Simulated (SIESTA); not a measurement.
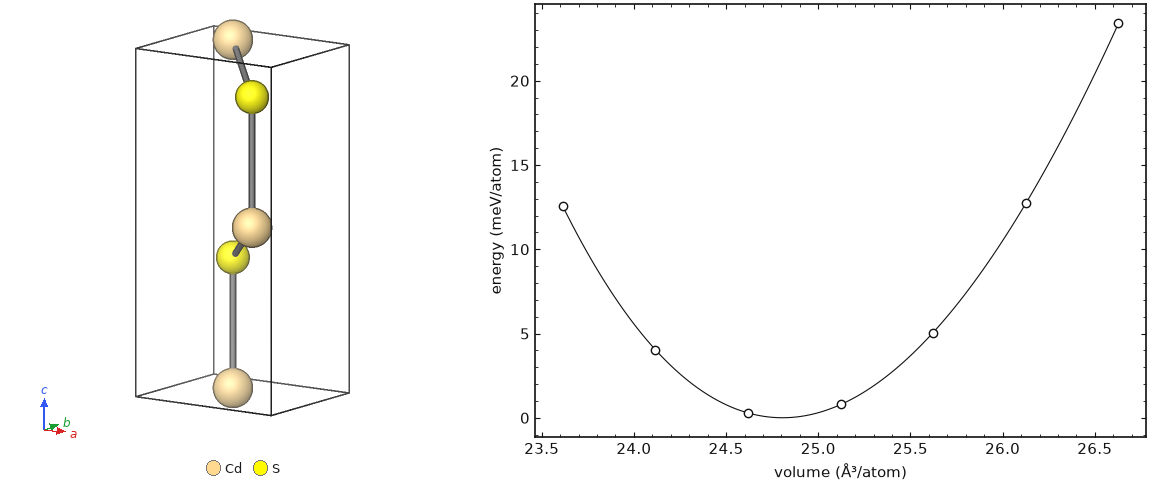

The figure shows the energy against volume for CdS, space group P6_3mc (No. 186). The conventional cell is drawn beside the plot.

Structure:
```yaml
crystal:
  lattice:
    - [4.15000, 0.00000, 0.00000]
    - [-2.07500, 3.59401, 0.00000]
    - [0.00000, 0.00000, 6.73700]
  atoms:
    - { symbol: Cd, position: [0.66667, 0.33333, 0.50000] }
    - { symbol: Cd, position: [0.33333, 0.66667, 0.00000] }
    - { symbol: S, position: [0.66667, 0.33333, 0.87500] }
    - { symbol: S, position: [0.33333, 0.66667, 0.37500] }
```

How it was computed, with SIESTA 5.4.2: DFT in numerical atomic orbitals with pseudopotentials, no spin polarisation; energies at scaled volumes of the given cell, shape and fractions fixed, counted from the fit's minimum, third-order Birch-Murnaghan fit. Level: PBEsol.

| setting | value |
| --- | --- |
| k mesh | 7×7×4 |
| occupations | Fermi–Dirac |
| smearing width | 0.05 eV |
| potentials | PseudoDojo 0.4 standard, converted to PSML, two zetas on semicore shells |
| program settings | basis DZP, mesh cutoff 800 Ry |

This calculation gives: equilibrium volume 24.81 Å³/atom and bulk modulus 64.0 GPa.

Now the level changes from PBEsol to LDA. What happens?

The equilibrium volume falls from 24.81 to 23.98 Å³/atom (−3.3 %) and the bulk modulus rises from 64.0 to 70.8 GPa (+11 %).

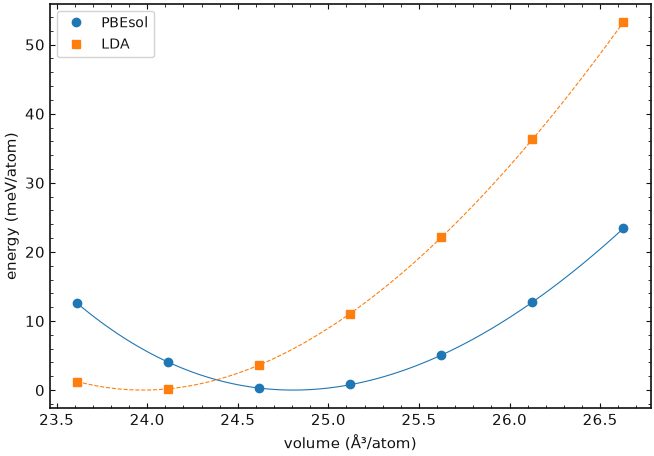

The two results together.

For both, limits of the calculation: mulliken charges of long orbitals; the atomic fractions, and in a volume scan the shape, are frozen while scaling, which makes layered, chain and framework solids too stiff.

V0 and the bulk modulus come from third-order Birch–Murnaghan fits.

Wall time of the runs with 4 atoms in the input: PBEsol single point (7 runs), 31 to 36 s each; LDA single point (7 runs), 46 to 52 s each; PBEsol equation of state, 3.9 min; LDA equation of state, 5.8 min. They ran on one thread of Arm Neoverse V2 or Intel Xeon Platinum 8259CL (Skylake/Cascade Lake). This isn't a like-for-like benchmark. The hosts were shared, so the times are rough.
